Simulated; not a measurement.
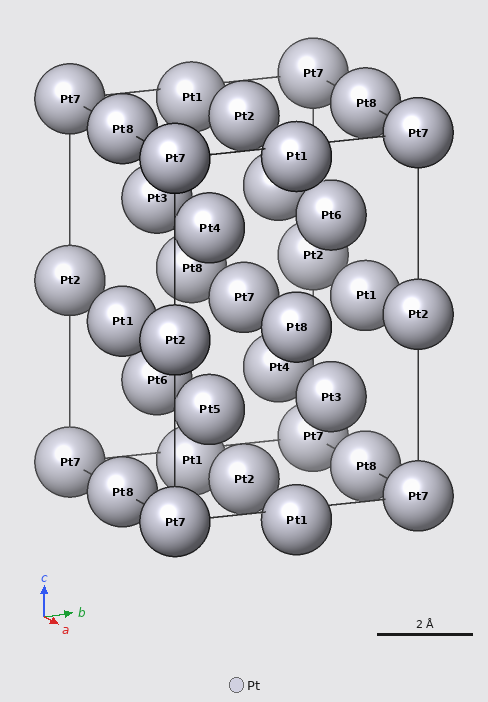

**Figure 1.** The structure (spheres-only view of the cell 2 times as large as that of the calculation, set on its symmetry axes, seen slightly off an axis; atoms are numbered from 1 in the order of the input). An atom can appear more than once, as a periodic image.

# Two runs on Pt

System: Pt (I4mm, 8 atoms in the cell).
Method of the first run: DFT PBE, scalar-relativistic, plane waves, PAW, no spin polarisation.

The structure derives from an entry of the Crystallography Open Database. Text and figures count atoms from 1; the logs count them from 0 in places.

### Input, the first run
```yaml
crystal:
  lattice:
    - [0.0, 3.9701101078, -3.9701101078]
    - [3.9701101078, 3.9701101078, 0.0]
    - [3.9701101078, 0.0, -3.9701101078]
  atoms:
    - { symbol: Pt, position: [0.4697741381, 0.0302258619, 0.4697741381] }
    - { symbol: Pt, position: [0.5, 0.5, 0.5] }
    - { symbol: Pt, position: [0.0, 0.0, 0.5] }
    - { symbol: Pt, position: [0.0, 0.5, 0.5] }
    - { symbol: Pt, position: [0.5, 0.0, 0.0] }
    - { symbol: Pt, position: [0.5, 0.5, 0.0] }
    - { symbol: Pt, position: [0.0, 0.0, 0.0] }
    - { symbol: Pt, position: [0.0, 0.5, 0.0] }
basis:
  ecutwfc: 420
kpoints:
  mp_grid: { grid: [14, 14, 14] }
hamiltonian:
  xc: pbe
scf:
  occupations: { method: gaussian, width: 0.15 }
output:
  forces: true
  stress: true
  eigenvalues: true
```

Launched with:
```bash
dft run input.yaml --threads 1 --pin off --max-ram 2560MiB --backend cpu --events-out ev --progress --plain --runs-dir out
```

Hardware: 1 thread of Arm Neoverse V2, 24 GiB of memory available, shared host.

### Output, shortened to warnings, some set-up lines, iterations and results (the first run)
```
Basis set: ecut = 420 eV, 2445 PW (Γ), exchange–correlation on 80×80×80 points (8 copies of the dense FFT grid, shifted against one another)
Symmetry: 8 space group operations
k-points: 244 of 2744 (time reversal used)
Initial density: superposition of atomic densities (neutral atoms: chi_scale 0, normalization atom), corrected by the library's trained network
[...]
SCF iter   1: F=—  HF=-100183.858197 eV  |F-HF|=—  |Δ(HF+E_count)|=         —  Δρ=3.88e-3  dr2=3.88e-3  ethr=1.77e-3  ⟨swp⟩=5.3  Hψ=70658  notcnv=0  defer=553
SCF iter   2: F=—  HF=-100183.864171 eV  |F-HF|=—  |Δ(HF+E_count)|=   5.97e-3  Δρ=2.14e-3  dr2=1.23e-3  ethr=2.70e-6  ⟨swp⟩=3.0  Hψ=44816  notcnv=0  defer=553
SCF iter   3: F=—  HF=-100183.865566 eV  |F-HF|=—  |Δ(HF+E_count)|=   1.40e-3  Δρ=1.70e-4  dr2=1.89e-5  ethr=8.56e-7  ⟨swp⟩=2.0  Hψ=28202  notcnv=0  defer=553
SCF iter   4: F=—  HF=-100183.865575 eV  |F-HF|=—  |Δ(HF+E_count)|=   8.42e-6  Δρ=5.42e-5  dr2=3.07e-6  ethr=1.31e-8  ⟨swp⟩=2.4  Hψ=31427  notcnv=0  defer=553
SCF iter   5: F=—  HF=-100183.865575 eV  |F-HF|=—  |Δ(HF+E_count)|=   1.81e-7  Δρ=1.23e-5  dr2=2.02e-7  ethr=2.13e-9  ⟨swp⟩=2.5  Hψ=27786  notcnv=0  defer=553
SCF iter   6: F=-100183.865575 eV  HF=-100183.865575 eV  |F-HF|=2.47e-10  |Δ(HF+E_count)|=   3.00e-9  Δρ=2.24e-6  dr2=4.69e-9  ethr=6.94e-11  ⟨swp⟩=8.6  Hψ=79630  notcnv=0
SCF 1 converged in 6 iterations: F = -100183.865575 eV  dr2 = 4.69e-9
SCF converged after 6 iterations
Free energy (F): -100183.865575 eV
Harris-Foulkes:  -100183.865575 eV  (|F-HF|=2.47e-10)
Internal energy: -100183.686251 eV  (E = F + TS)
E sigma→0 (E₀):  -100183.775913 eV
Entropy (-TS):   -0.179324 eV (-22.415 meV/atom)
Fermi energy:    22.297216 eV
--- Per-component energies (eV) ---
  E_band       = -1163.614805
  E_kinetic    = 5098.104207
  E_local      = -12138.816611  (includes V_loc(G=0)·N_el)
  E_nonlocal   = 1598.859048
  E_hartree    = 4503.301977
  E_xc         = -2093.315616
  E_vxc        = -2421.490183  (∫ρ·V_xc dr)
  E_paw        = -75631.535243  (= ΣΔE_a)
  E_vpaw       = -2306.877253  (= ΣTr[D̂ρ^β])
  E_aug_tail   = 0.001618  (compensation charges beyond the density's cutoff)
  E_ewald      = -21520.285632
  E_smearing   = -0.179324  (= −TS)
  E_closure    = 0.000000  (closes the sum)
  Σ components = -100183.865575   (vs F -100183.865575, Δ=0.00e0)
--- Forces (eV/Å), atoms counted from 1 ---
  atom   1  Pt    -0.00000000     0.00000000    -2.87139208
  atom   2  Pt     0.00000000    -0.00000000    -0.06744857
  atom   3  Pt     0.00000000    -0.82417853     0.72321304
  atom   4  Pt     0.82417853     0.00000000     0.72321304
  atom   5  Pt    -0.82417853     0.00000000     0.72321304
  atom   6  Pt     0.00000000     0.82417853     0.72321304
  atom   7  Pt    -0.00000000     0.00000000    -0.06744857
  atom   8  Pt    -0.00000000     0.00000000     0.11343631
  max |Σ_I F_I| component: 7.31e-7 eV/Å
--- Stress (GPa, compression-positive) ---
        1.997582       0.000000      -0.000000
        0.000000       1.997582       0.000000
       -0.000000       0.000000       2.079191
  P = ⅓ Tr σ = 2.0248 GPa (20.248 kbar)
```

The input of the second run differs as follows (lines with − go, lines with + come):
```diff
-    - { symbol: Pt, position: [0.4697741381, 0.0302258619, 0.4697741381] }
+    - { symbol: Pt, position: [0.5377823274, -0.0377823274, 0.5377823274] }
```

What does this change do to the results?

With the same functional and potentials, the second run lies 24.4 meV per atom higher. The pressure goes from 2.02 to 3.12 GPa. The largest force goes from 2.871 to 3.641 eV/Å. The number of SCF iterations is the same.

### Output, shortened to warnings, some set-up lines, iterations and results (the second run)
```
Basis set: ecut = 420 eV, 2445 PW (Γ), exchange–correlation on 80×80×80 points (8 copies of the dense FFT grid, shifted against one another)
Symmetry: 8 space group operations
k-points: 244 of 2744 (time reversal used)
Initial density: superposition of atomic densities (neutral atoms: chi_scale 0, normalization atom), corrected by the library's trained network
[...]
SCF iter   1: F=—  HF=-100183.663612 eV  |F-HF|=—  |Δ(HF+E_count)|=         —  Δρ=4.20e-3  dr2=4.88e-3  ethr=1.77e-3  ⟨swp⟩=5.4  Hψ=71342  notcnv=0  defer=562
SCF iter   2: F=—  HF=-100183.668909 eV  |F-HF|=—  |Δ(HF+E_count)|=   5.30e-3  Δρ=2.31e-3  dr2=1.53e-3  ethr=3.39e-6  ⟨swp⟩=2.8  Hψ=42963  notcnv=0  defer=562
SCF iter   3: F=—  HF=-100183.670305 eV  |F-HF|=—  |Δ(HF+E_count)|=   1.40e-3  Δρ=2.01e-4  dr2=2.76e-5  ethr=1.06e-6  ⟨swp⟩=2.0  Hψ=27719  notcnv=0  defer=562
SCF iter   4: F=—  HF=-100183.670311 eV  |F-HF|=—  |Δ(HF+E_count)|=   6.39e-6  Δρ=5.35e-5  dr2=3.50e-6  ethr=1.92e-8  ⟨swp⟩=2.2  Hψ=29953  notcnv=0  defer=562
SCF iter   5: F=—  HF=-100183.670311 eV  |F-HF|=—  |Δ(HF+E_count)|=   7.79e-9  Δρ=1.40e-5  dr2=2.85e-7  ethr=2.43e-9  ⟨swp⟩=2.3  Hψ=28119  notcnv=0  defer=562
SCF iter   6: F=-100183.670311 eV  HF=-100183.670311 eV  |F-HF|=7.71e-10  |Δ(HF+E_count)|=   1.28e-8  Δρ=2.61e-6  dr2=7.28e-9  ethr=6.94e-11  ⟨swp⟩=8.6  Hψ=82461  notcnv=0
SCF 1 converged in 6 iterations: F = -100183.670311 eV  dr2 = 7.28e-9
SCF converged after 6 iterations
Free energy (F): -100183.670311 eV
Harris-Foulkes:  -100183.670311 eV  (|F-HF|=7.71e-10)
Internal energy: -100183.490025 eV  (E = F + TS)
E sigma→0 (E₀):  -100183.580168 eV
Entropy (-TS):   -0.180286 eV (-22.536 meV/atom)
Fermi energy:    22.303719 eV
--- Per-component energies (eV) ---
  E_band       = -1164.209605
  E_kinetic    = 5099.215447
  E_local      = -12173.956953  (includes V_loc(G=0)·N_el)
  E_nonlocal   = 1599.071283
  E_hartree    = 4520.268907
  E_xc         = -2093.600513
  E_vxc        = -2421.870220  (∫ρ·V_xc dr)
  E_paw        = -75631.742737  (= ΣΔE_a)
  E_vpaw       = -2307.209760  (= ΣTr[D̂ρ^β])
  E_aug_tail   = 0.001631  (compensation charges beyond the density's cutoff)
  E_ewald      = -21502.747089
  E_smearing   = -0.180286  (= −TS)
  E_closure    = 0.000000  (closes the sum)
  Σ components = -100183.670311   (vs F -100183.670311, Δ=0.00e0)
--- Forces (eV/Å), atoms counted from 1 ---
  atom   1  Pt     0.00000000     0.00000000     3.64128184
  atom   2  Pt     0.00000000     0.00000000     0.08351576
  atom   3  Pt    -0.00000000     1.07909313    -0.91638942
  atom   4  Pt    -1.07909313     0.00000000    -0.91638942
  atom   5  Pt     1.07909313    -0.00000000    -0.91638942
  atom   6  Pt    -0.00000000    -1.07909313    -0.91638942
  atom   7  Pt     0.00000000    -0.00000000     0.08351576
  atom   8  Pt     0.00000000     0.00000000    -0.14275620
  max |Σ_I F_I| component: 4.95e-7 eV/Å
--- Stress (GPa, compression-positive) ---
        3.109354       0.000000      -0.000000
        0.000000       3.109354       0.000000
       -0.000000       0.000000       3.143275
  P = ⅓ Tr σ = 3.1207 GPa (31.207 kbar)
```

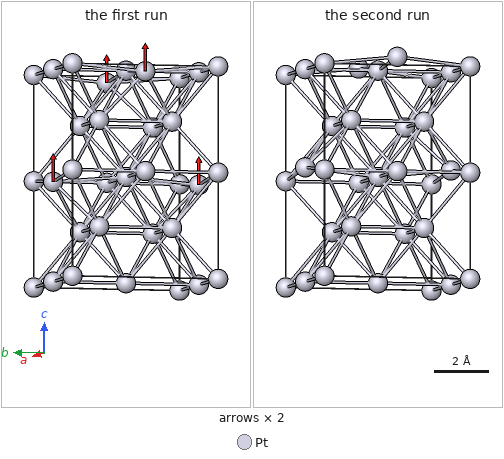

**Figure 2.** The two input geometries at one scale (ball-and-stick view of the cell 2 times as large as that of the calculation, set on its symmetry axes, seen at an oblique angle). The red arrows on the first give the shifts of the atoms relative to the cell, magnified 2 times. A Pt atom moves most: 0.54 Å. The cell doesn't change. Among the contacts that change: Pt–Pt 2.643 → 3.027 Å, Pt–Pt 2.982 → 2.604 Å, Pt–Pt 2.818 → 2.823 Å.

### The two runs side by side

```csv
quantity,the first run,the second run
outcome,converged,converged
free energy per atom (eV),−12522.9832,−12522.9588
"energy per atom, smearing taken to zero (eV)",−12522.9720,−12522.9475
gap on the mesh (eV),0.00,0.00
pressure (GPa),2.02,3.12
largest force (eV/Å),2.871,3.641
SCF iterations,6,6
irreducible k-points,244,244
plane waves at Γ,2445,2445
wall time (shared host),2.9 min,2.9 min
```

For both runs: Spin–orbit coupling is left out, which matters for Pt.
